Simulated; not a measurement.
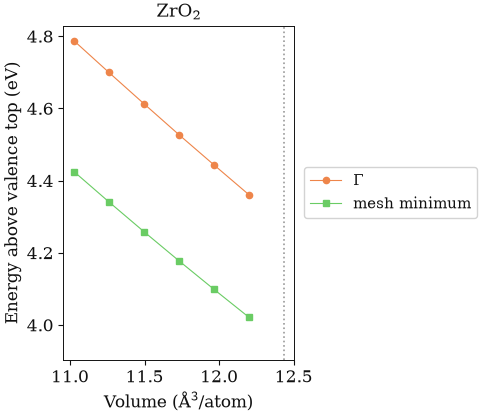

Lowest conduction level at Γ, counted from the valence-band top at Γ, and the lowest one over the whole k mesh (the mesh minimum, which lies off that point). One run is left out (dotted line).

System: monoclinic ZrO2, space group P2_1/c, 12 atoms in the cell. The cell is scaled at fixed shape and fractional positions. At 11.73 Å³/atom, a = 5.15 Å, b = 5.20 Å, c = 5.32 Å, α = 90.00°, β = 99.16°, γ = 90.00°. Method: r2SCAN, built-in PAW, no spin polarisation, no spin-orbit coupling, 5×5×5 k mesh, 500 eV cutoff, Fermi-Dirac smearing of 0.05 eV.

| volume | Γ (eV) | mesh minimum (eV) | pressure (GPa) |
| --- | --- | --- | --- |
| 11.03 Å³/atom | 4.79 | 4.42 | 18.8 |
| 11.26 Å³/atom | 4.70 | 4.34 | 12.4 |
| 11.50 Å³/atom | 4.61 | 4.26 | 6.6 |
| 11.73 Å³/atom | 4.53 | 4.18 | 1.4 |
| 11.96 Å³/atom | 4.44 | 4.10 | −3.3 |
| 12.20 Å³/atom | 4.36 | 4.02 | −7.5 |

Q: What does the missing run, at 12.43 Å³/atom, give?

A: Fits through the other points against the logarithm of the volume give 4.28 eV at Γ and 3.95 eV at the mesh minimum (straight lines). The run itself gives 4.28 and 3.95 eV, within 0.01 eV of the estimates.

Q: What are the deformation potentials dE/d ln V?

A: Straight lines against ln V have slopes of −4.2 eV at Γ and −4.0 eV at the mesh minimum.

The PAW data sets were made with another functional. LDA, GGA and most meta-GGA functionals understate gaps.

Wall time of the runs with 12 atoms in the input: r2SCAN single point (6 runs), 20 to 26 s each on 2 threads; r2SCAN band structure, 25 s on 4 threads. They ran on Arm Neoverse V2. Launch command of the longest: `dft run input.yaml --threads 2 --pin off --max-ram 5120MiB --backend cpu --events-out ev --progress --plain --runs-dir out`. This isn't a like-for-like benchmark. The hosts were shared, and the program was a development build.
